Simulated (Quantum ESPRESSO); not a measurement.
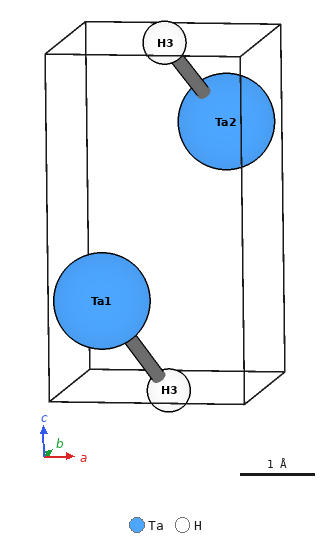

**Figure 1.** The starting structure (ball-and-stick view of the cell of the calculation, seen slightly off an axis; atoms are numbered from 1 in the order of the input). An atom can appear more than once, as a periodic image.

**Geometry relaxation of Ta2H**

System: Ta2H (P1, 3 atoms in the cell).
Method: Kohn-Sham DFT of a periodic cell, WC, JTH 2.0 PBE, no spin polarisation (Quantum ESPRESSO 7.5).

The structure derives from a Materials Project entry.

Output
```
Step          Energy          fmax
BFGS:    0   -19742.503579        0.925034
BFGS:    1   -19742.519329        0.597869
BFGS:    2   -19742.531546        0.125809
BFGS:    3   -19742.532009        0.135933
BFGS:    4   -19742.537869        0.317203
BFGS:    5   -19742.548416        0.673830
BFGS:    6   -19742.557253        0.765191
BFGS:    7   -19742.587842        0.661441
BFGS:    8   -19742.603777        0.515244
BFGS:    9   -19742.614250        0.398682
BFGS:   10   -19742.624191        0.291940
BFGS:   11   -19742.630673        0.259257
BFGS:   12   -19742.633899        0.233840
BFGS:   13   -19742.637516        0.242638
BFGS:   14   -19742.642923        0.287625
BFGS:   15   -19742.649347        0.332598
BFGS:   16   -19742.655535        0.443368
BFGS:   17   -19742.661999        0.395132
BFGS:   18   -19742.670875        0.181940
BFGS:   19   -19742.672521        0.075374
BFGS:   20   -19742.672881        0.033527
BFGS:   21   -19742.672916        0.019883
converged True
energy -19742.67291567 eV
forces (eV/A)
[[-0.004573 -0.001032 -0.014951]
 [-0.003297 -0.003371  0.019316]
 [ 0.00787   0.004403 -0.004365]]
stress (eV/A^3, Voigt)
[-0.15805073 -0.02094868 -0.03567501 -0.01593279 -0.00542815  0.01871664]
Fermi level 18.5353 eV
```

Trajectory as extended XYZ (Å, eV, eV/Å), 22 frames, from step=0 to step=21
```
3
Lattice="2.2231 -1.4904 0.0471 2.4207 1.7855 0.0504 -0.4711 -0.0311 4.7912" Properties=species:S:1:pos:R:3:forces:R:3 step=0 energy=-19742.50358
Ta    0.7668    0.5999    1.2953    0.1088   0.2777  -0.3136
Ta    2.6152    2.0140    3.5505    0.4287   0.2297  -0.2426
H     1.5799    1.1670    4.7542   -0.5375  -0.5074   0.5561
3
Lattice="2.2231 -1.4904 0.0471 2.4207 1.7855 0.0504 -0.4711 -0.0311 4.7912" Properties=species:S:1:pos:R:3:forces:R:3 step=1 energy=-19742.51933
Ta    0.7683    0.6038    1.2908    0.0558   0.2135  -0.2142
Ta    2.6213    2.0173    3.5471    0.2819   0.1480  -0.1216
H     1.5722    1.1597    4.7621   -0.3377  -0.3614   0.3358
3
Lattice="2.2231 -1.4904 0.0471 2.4207 1.7855 0.0504 -0.4711 -0.0311 4.7912" Properties=species:S:1:pos:R:3:forces:R:3 step=2 energy=-19742.53155
Ta    0.7706    0.6126    1.2820   -0.0572   0.0745   0.0122
Ta    2.6329    2.0234    3.5420    0.0324   0.0313   0.0511
H     1.5582    1.1448    4.7760    0.0248  -0.1058  -0.0633
3
Lattice="2.2231 -1.4904 0.0471 2.4207 1.7855 0.0504 -0.4711 -0.0311 4.7912" Properties=species:S:1:pos:R:3:forces:R:3 step=3 energy=-19742.53201
Ta    0.7699    0.6142    1.2817   -0.0554   0.0647   0.0302
Ta    2.6340    2.0242    3.5425    0.0136   0.0347   0.0527
H     1.5579    1.1425    4.7758    0.0418  -0.0993  -0.0829
3
Lattice="2.2231 -1.4904 0.0471 2.4207 1.7855 0.0504 -0.4711 -0.0311 4.7912" Properties=species:S:1:pos:R:3:forces:R:3 step=4 energy=-19742.53787
Ta    0.7572    0.6365    1.2820    0.0192  -0.0262   0.2096
Ta    2.6465    2.0361    3.5524   -0.1982   0.1162   0.0363
H     1.5581    1.1082    4.7656    0.1790  -0.0900  -0.2459
3
Lattice="2.2231 -1.4904 0.0471 2.4207 1.7855 0.0504 -0.4711 -0.0311 4.7912" Properties=species:S:1:pos:R:3:forces:R:3 step=5 energy=-19742.54842
Ta    0.7245    0.6928    1.2887    0.2596  -0.1720   0.4932
Ta    2.6727    2.0688    3.5795   -0.6199   0.2576  -0.0581
H     1.5646    1.0193    4.7318    0.3604  -0.0856  -0.4351
3
Lattice="2.2231 -1.4904 0.0471 2.4207 1.7855 0.0504 -0.4711 -0.0311 4.7912" Properties=species:S:1:pos:R:3:forces:R:3 step=6 energy=-19742.55725
Ta    0.7129    0.7149    1.2960    0.3723  -0.1873   0.4796
Ta    2.6776    2.0840    3.5910   -0.7147   0.2527  -0.1038
H     1.5713    0.9819    4.7130    0.3425  -0.0655  -0.3758
3
Lattice="2.2231 -1.4904 0.0471 2.4207 1.7855 0.0504 -0.4711 -0.0311 4.7912" Properties=species:S:1:pos:R:3:forces:R:3 step=7 energy=-19742.58784
Ta    0.7034    0.7470    1.3263    0.5435  -0.0792   0.0631
Ta    2.6594    2.1163    3.6108   -0.6396   0.0331  -0.1654
H     1.5990    0.9176    4.6629    0.0961   0.0461   0.1024
3
Lattice="2.2231 -1.4904 0.0471 2.4207 1.7855 0.0504 -0.4711 -0.0311 4.7912" Properties=species:S:1:pos:R:3:forces:R:3 step=8 energy=-19742.60378
Ta    0.7320    0.7104    1.3374    0.3085   0.2099  -0.2968
Ta    2.6194    2.1025    3.5960   -0.1276   0.1714   0.0013
H     1.6104    0.9680    4.6666   -0.1809  -0.3813   0.2955
3
Lattice="2.2231 -1.4904 0.0471 2.4207 1.7855 0.0504 -0.4711 -0.0311 4.7912" Properties=species:S:1:pos:R:3:forces:R:3 step=9 energy=-19742.61425
Ta    0.7307    0.7261    1.3362    0.3031   0.1547  -0.2077
Ta    2.6216    2.1134    3.6008   -0.2435   0.0456  -0.0272
H     1.6095    0.9414    4.6630   -0.0596  -0.2003   0.2350
3
Lattice="2.2231 -1.4904 0.0471 2.4207 1.7855 0.0504 -0.4711 -0.0311 4.7912" Properties=species:S:1:pos:R:3:forces:R:3 step=10 energy=-19742.62419
Ta    0.7407    0.7424    1.3347    0.1763   0.1385  -0.1304
Ta    2.6105    2.1266    3.6034   -0.2504  -0.1355  -0.0644
H     1.6106    0.9118    4.6619    0.0741  -0.0030   0.1947
3
Lattice="2.2231 -1.4904 0.0471 2.4207 1.7855 0.0504 -0.4711 -0.0311 4.7912" Properties=species:S:1:pos:R:3:forces:R:3 step=11 energy=-19742.63067
Ta    0.7557    0.7488    1.3287   -0.0197   0.1300  -0.0267
Ta    2.5958    2.1294    3.5997   -0.1755  -0.1832  -0.0535
H     1.6102    0.9026    4.6716    0.1952   0.0532   0.0801
3
Lattice="2.2231 -1.4904 0.0471 2.4207 1.7855 0.0504 -0.4711 -0.0311 4.7912" Properties=species:S:1:pos:R:3:forces:R:3 step=12 energy=-19742.63390
Ta    0.7648    0.7539    1.3272   -0.1417   0.1228  -0.0186
Ta    2.5813    2.1290    3.5972   -0.0803  -0.1604  -0.0446
H     1.6157    0.8980    4.6756    0.2220   0.0376   0.0632
3
Lattice="2.2231 -1.4904 0.0471 2.4207 1.7855 0.0504 -0.4711 -0.0311 4.7912" Properties=species:S:1:pos:R:3:forces:R:3 step=13 energy=-19742.63752
Ta    0.7700    0.7625    1.3255   -0.2276   0.0795  -0.0276
Ta    2.5654    2.1259    3.5947    0.0079  -0.0718  -0.0516
H     1.6264    0.8924    4.6798    0.2197  -0.0078   0.0792
3
Lattice="2.2231 -1.4904 0.0471 2.4207 1.7855 0.0504 -0.4711 -0.0311 4.7912" Properties=species:S:1:pos:R:3:forces:R:3 step=14 energy=-19742.64292
Ta    0.7704    0.7807    1.3221   -0.2823  -0.0308  -0.0455
Ta    2.5433    2.1206    3.5912    0.0813   0.1003  -0.0801
H     1.6481    0.8796    4.6867    0.2011  -0.0695   0.1256
3
Lattice="2.2231 -1.4904 0.0471 2.4207 1.7855 0.0504 -0.4711 -0.0311 4.7912" Properties=species:S:1:pos:R:3:forces:R:3 step=15 energy=-19742.64935
Ta    0.7632    0.8065    1.3161   -0.2629  -0.1929  -0.0637
Ta    2.5181    2.1163    3.5860    0.0950   0.3008  -0.1054
H     1.6805    0.8581    4.6979    0.1679  -0.1079   0.1691
3
Lattice="2.2231 -1.4904 0.0471 2.4207 1.7855 0.0504 -0.4711 -0.0311 4.7912" Properties=species:S:1:pos:R:3:forces:R:3 step=16 energy=-19742.65554
Ta    0.7497    0.8304    1.3086   -0.1528  -0.3328  -0.0662
Ta    2.4951    2.1165    3.5790    0.0526   0.4304  -0.0924
H     1.7170    0.8340    4.7124    0.1003  -0.0976   0.1586
3
Lattice="2.2231 -1.4904 0.0471 2.4207 1.7855 0.0504 -0.4711 -0.0311 4.7912" Properties=species:S:1:pos:R:3:forces:R:3 step=17 energy=-19742.66200
Ta    0.7369    0.8345    1.3040   -0.0249  -0.3316  -0.0497
Ta    2.4884    2.1228    3.5737   -0.0074   0.3903  -0.0614
H     1.7365    0.8236    4.7223    0.0323  -0.0586   0.1112
3
Lattice="2.2231 -1.4904 0.0471 2.4207 1.7855 0.0504 -0.4711 -0.0311 4.7912" Properties=species:S:1:pos:R:3:forces:R:3 step=18 energy=-19742.67087
Ta    0.7212    0.8160    1.3008    0.1152  -0.1378  -0.0291
Ta    2.4950    2.1400    3.5672   -0.0879   0.1292  -0.0090
H     1.7456    0.8248    4.7320   -0.0273   0.0086   0.0381
3
Lattice="2.2231 -1.4904 0.0471 2.4207 1.7855 0.0504 -0.4711 -0.0311 4.7912" Properties=species:S:1:pos:R:3:forces:R:3 step=19 energy=-19742.67252
Ta    0.7239    0.8069    1.3000    0.0576  -0.0392  -0.0288
Ta    2.4945    2.1452    3.5650   -0.0564   0.0250   0.0168
H     1.7434    0.8288    4.7350   -0.0011   0.0142   0.0120
3
Lattice="2.2231 -1.4904 0.0471 2.4207 1.7855 0.0504 -0.4711 -0.0311 4.7912" Properties=species:S:1:pos:R:3:forces:R:3 step=20 energy=-19742.67288
Ta    0.7271    0.8056    1.2982    0.0084  -0.0058  -0.0158
Ta    2.4882    2.1470    3.5633   -0.0123  -0.0039   0.0309
H     1.7464    0.8283    4.7384    0.0040   0.0097  -0.0151
3
Lattice="2.2231 -1.4904 0.0471 2.4207 1.7855 0.0504 -0.4711 -0.0311 4.7912" Properties=species:S:1:pos:R:3:forces:R:3 step=21 energy=-19742.67292
Ta    0.7282    0.8051    1.2985   -0.0046  -0.0010  -0.0150
Ta    2.4881    2.1467    3.5641   -0.0033  -0.0034   0.0193
H     1.7456    0.8291    4.7374    0.0079   0.0044  -0.0044
```

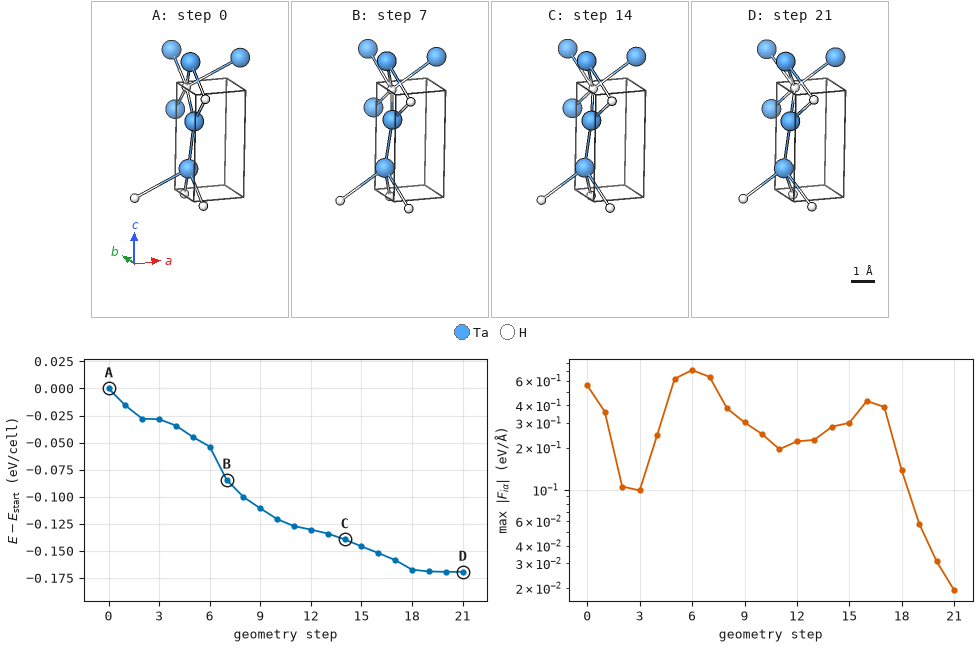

**Figure 2.** Frames of the relaxation (ball-and-stick view of the cell of the calculation, with bonded neighbours outside it, seen slightly off an axis) above the curves, on which the letters mark them (steps are counted from 0).

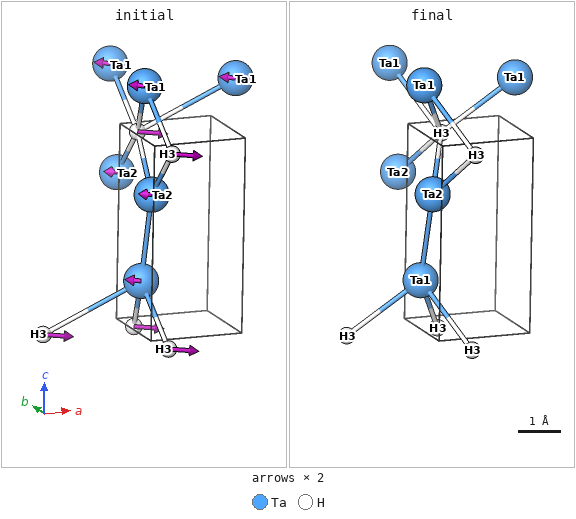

**Figure 3.** Before (left) and after (right) the relaxation, at one scale (ball-and-stick view of the cell of the calculation, with bonded neighbours outside it, seen slightly off an axis). The pink arrows give the displacements, magnified 2 times. H3 moves most: 0.38 Å. Largest moves by element: H 0.38 Å, Ta 0.21 Å. The lattice vectors keep their values. Among the contacts that change: Ta2–H3 2.839 → 2.349 Å, Ta1–H3 2.673 → 2.210 Å, Ta1–Ta2 2.308 → 2.354 Å. Among the angles that change: Ta1–H3–Ta2 169.4° → 135.9°, Ta1–H3–Ta2 170.0° → 142.7°, Ta1–H3–Ta2 101.0° → 118.2°. The space group stays P1 (No. 1). The energy falls by 0.169 eV per cell of the calculation in 21 geometry steps. The largest force component goes from 0.56 to 0.019 eV/Å. (Atoms are counted from 1 in the order of the input.)

This output came from the following input.

Input file
```python
import numpy as np
from ase.calculators.espresso import Espresso, EspressoProfile
from ase.io import read

atoms = read('Ta2H.cif')

input_data = {
    'control': {'calculation': 'scf', 'prefix': 'pwscf', 'outdir': './tmp', 'tprnfor': True, 'tstress': True, 'disk_io': 'low'},
    'system': {'ecutwfc': 40.0, 'ecutrho': 240.0, 'nbnd': 21, 'input_dft': 'wc', 'occupations': 'smearing', 'smearing': 'gaussian', 'degauss': 0.00734986},
    'electrons': {'conv_thr': 6e-10, 'electron_maxstep': 120, 'mixing_beta': 0.5},
}
pseudopotentials = {'H': 'H.GGA_PBE-JTH.UPF', 'Ta': 'Ta.GGA_PBE-JTH.UPF'}
profile = EspressoProfile(command='pw.x', pseudo_dir='pseudo')
dft = Espresso(profile=profile, input_data=input_data, pseudopotentials=pseudopotentials, kpts=(6, 5, 3), koffset=(0, 0, 0))
atoms.calc = dft

from ase.optimize import BFGS
done = BFGS(atoms, trajectory='opt.traj').run(fmax=0.02, steps=30)
print('converged', done)
print(f'energy {atoms.get_potential_energy():.8f} eV')
print('forces (eV/A)')
print(np.round(atoms.get_forces(), 6))
print('stress (eV/A^3, Voigt)')
print(np.round(atoms.get_stress(), 8))
print(f'Fermi level {dft.get_fermi_level():.4f} eV')
```

File Ta2H.cif
```
data_Ta2H
_cell_length_a 2.67683173
_cell_length_b 3.00840407
_cell_length_c 4.81435832
_cell_angle_alpha 93.77758999
_cell_angle_beta 93.44864612
_cell_angle_gamma 70.23837403
_space_group_name_H-M_alt 'P1'
_space_group_name_Hall 'P 1'
_space_group_IT_number 1
loop_
_space_group_symop_operation_xyz
'x,y,z'
loop_
_atom_site_label
_atom_site_type_symbol
_atom_site_symmetry_multiplicity
_atom_site_Wyckoff_symbol
_atom_site_fract_x
_atom_site_fract_y
_atom_site_fract_z
_atom_site_occupancy
Ta1 Ta 1 a 0.2266886800 0.2340832000 0.2698493000 1
Ta2 Ta 1 a 0.7635464400 0.7722327100 0.7396961900 1
H1 H 1 a 0.5097648800 0.4936840900 0.9904545100 1
```

Run as:
```bash
OMP_NUM_THREADS=1 python run.py
```

Results in brief

- outcome: converged
- space group (tolerance 0.01 Å): P1 (1)
- electrons treated: 27
- free energy: −19742.6746 eV
- Fermi energy: 18.535 eV
- gap on the k-point mesh: none (metallic)
- pressure: 11.46 GPa
- final volume: 36.38 Å³
- largest force (length of the vector) at the end: 0.020 eV/Å
- final cell: a = 2.677 Å, b = 3.008 Å, c = 4.814 Å, α = 93.78°, β = 93.45°, γ = 70.24°
- hardware: 1 thread of AMD EPYC (Zen 4), 16 GiB of memory available, shared host
- wall time: 5.9 min
- peak memory: 0.1 GiB

Further notes kept with the run: potentials made for another functional. Points of doubt noted for this run: coarse mesh; potentials made for another functional. Spin–orbit coupling is left out, which matters for Ta.
